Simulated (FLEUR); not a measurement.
W2C

```cif
data_structure
_symmetry_space_group_name_H-M 'P 1'
_symmetry_Int_Tables_number 1
_cell_length_a 3.0700
_cell_length_b 3.0700
_cell_length_c 4.6784
_cell_angle_alpha 90.000
_cell_angle_beta 90.000
_cell_angle_gamma 120.000
_cell_volume 38.19
loop_
_atom_site_label
_atom_site_type_symbol
_atom_site_fract_x
_atom_site_fract_y
_atom_site_fract_z
_atom_site_occupancy
W1 W 0.66667 0.33333 0.25367 1
W2 W 0.33333 0.66667 0.74633 1
C1 C 0.00000 0.00000 0.00000 1
```

Space group P-3m1; a structure from a database of computed crystals, not necessarily the ambient phase.

All numbers below come from FLEUR MaX-R8.1 (patched build s14), FLEUR Kohn-Sham DFT of a periodic cell, LDA, DFT+U, spin-orbit coupling, all-electron.

> Predict the electron density between the atoms.

W–C (2.13 Å): the density is about 0.73 e/Å³ at the midpoint.
W–W (2.91 Å): ρ at the midpoint is about 0.34 e/Å³.
W–W (2.96 Å): the density is about 0.33 e/Å³ at the midpoint.

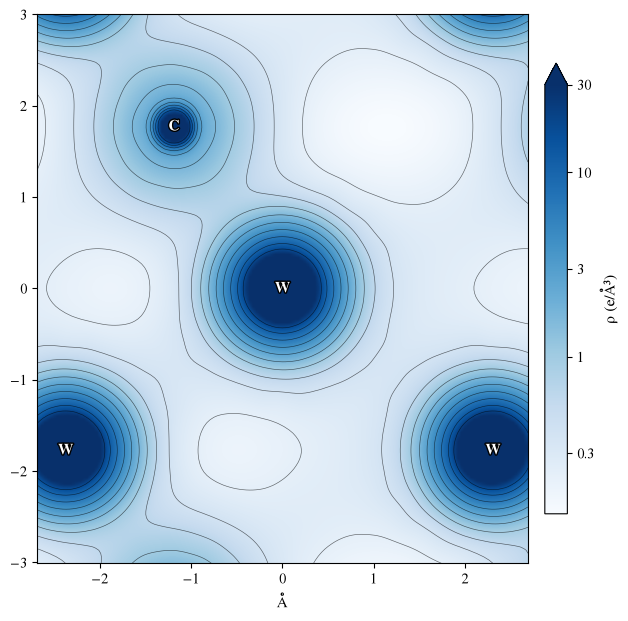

Computed electron density on the (110) plane of the conventional cell. 

Cost: the LDA+U band structure with spin-orbit coupling behind this (3 atoms in its input) took 2.5 min of wall time on one thread of Intel Xeon Platinum 8375C (Ice Lake). Command: `inpgen -f crystal.txt -profile fastHighL; fleur; fleur (bands)`. The host was shared with other jobs.
